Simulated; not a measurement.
The calculation's input:

```
crystal:
  lattice:
    - [4.2611695877, 0.0, 0.0]
    - [-2.1305847939, 3.6902811128, 0.0]
    - [0.0, 0.0, 5.80417294]
  atoms:
    - { symbol: Cd, position: [0.0, 0.0, 0.44269192] }
    - { symbol: S, position: [0.6666666667, 0.3333333333, 0.43430808] }
hamiltonian:
  xc: pbe
  pseudopotentials: { kind: paw }
  dispersion: d4
kpoints:
  mp_grid: { grid: [7, 7, 5] }
scf:
  occupations: { method: fermi_dirac, width: 0.05 }
output:
  forces: true
  stress: true
  eigenvalues: true
  write_density: true
  write_potential: true
  elf: true
  volumetric_format: npy
relax:
  f_tol: 0.01
  max_steps: 40
  cell: { stress_tol: 0.05 }
```

Run with:

```sh
dft run input.yaml --threads 2 --pin off --max-ram 5632MiB --backend cpu --events-out ev --progress --plain --runs-dir out
```

Below, planes, directions and counts refer to the conventional cell (a = 4.11 Å, b = 4.11 Å, c = 3.85 Å, α = 90.00°, β = 90.00°, γ = 120.00°).

The fields are those of the run's last geometry, not of the input's.

Space group P3m1; a cell that goes back to a database of computed crystals (as listed there, or changed since), not necessarily the ambient phase.

Theory: Kohn-Sham DFT of a periodic cell, PBE with D4, built-in PAW.

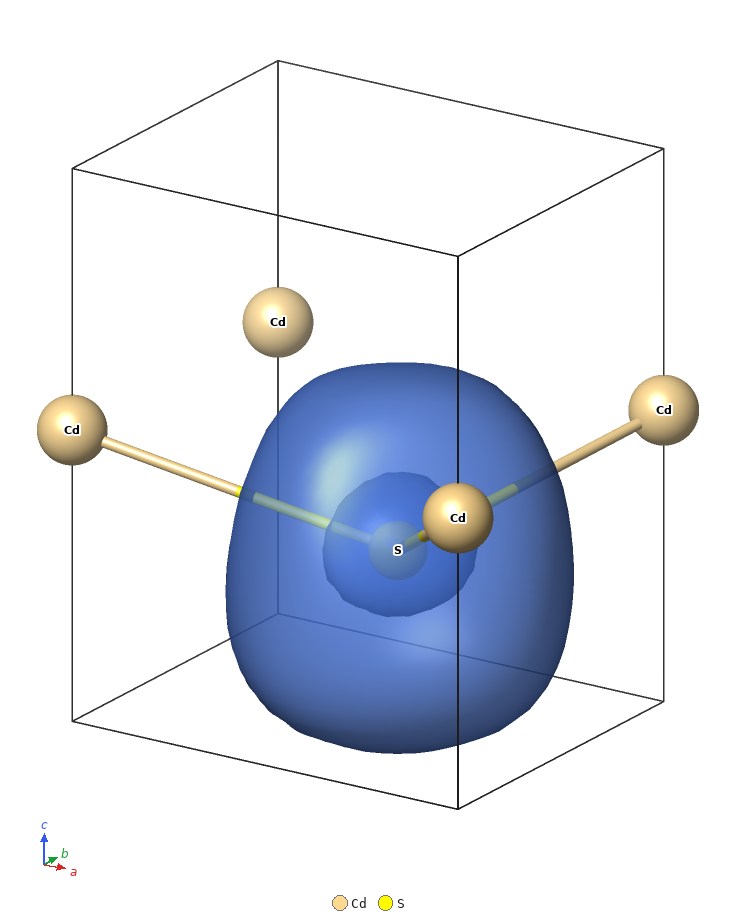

CdS. Isosurface of the electron localisation function at 0.65 (blue), seen slightly off an axis. Only the valence region is drawn (cores and ρ < 0.01 e/Å³ removed). Sticks mark near contacts.

Question: Describe the localisation domains.

Answer: At this value the surface marks out one region wrapped around S (its valence shell), counted in one cell of 2 atoms. Any copies at cell faces, edges or corners count once. Along the contacts the grid gives the following. Cd–S (2.47 Å): the ELF peaks at about 0.85 in the valence shell of S, 0.8 Å from its nucleus, and is about 0.35 at the midpoint.

Run time: the PBE+D4 cell relaxation behind this (2 atoms in its input) took 43 s (wall time) on 2 threads of Arm Neoverse V2, with a peak memory of 0.39 GiB. The host was shared, so the time is rough. The program was a development build.
